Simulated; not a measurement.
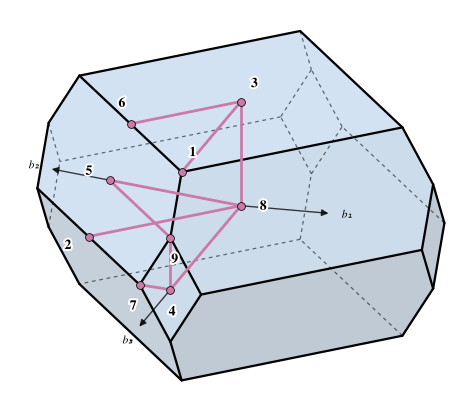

The first Brillouin zone of a body-centred tetragonal lattice (tI; extended symbol tI2) is drawn with its special points numbered. Crystal: ScAu₂, the end point of a relaxation at fixed volume with DFT PBE, scalar-relativistic, plane waves, PAW. The drawing is computed from the coordinates (standard cell, symmetry found to 0.002 Å).

a = 3.444 Å, b = 3.444 Å, c = 8.615 Å, α = 90.00°, β = 90.00°, γ = 90.00°.

Labels and path follow the convention of Hinuma et al. (2017), as computed by seekpath; the arrows show the directions of the reciprocal primitive vectors b₁, b₂, b₃, in which coordinates are given.

Q: Give the label and coordinates of each numbered point.

A:
| no. | label | coordinates |
| --- | --- | --- |
| 1 | G | (1/2, 1/2, −0.080) |
| 2 | S₀ | (−0.290, 0.290, 0.290) |
| 3 | M | (1/2, 1/2, −1/2) |
| 4 | X | (0, 0, 1/2) |
| 5 | N | (0, 1/2, 0) |
| 6 | S | (0.290, 0.710, −0.290) |
| 7 | R | (−0.080, 0.080, 1/2) |
| 8 | Γ | (0, 0, 0) |
| 9 | P | (1/4, 1/4, 1/4) |

Run time: the PBE fixed-volume relaxation behind this (3 atoms in its input) took 75 s (wall time) on one thread of Intel Xeon Platinum 8375C (Ice Lake). The host was shared, so the time is rough. The program was a development build.
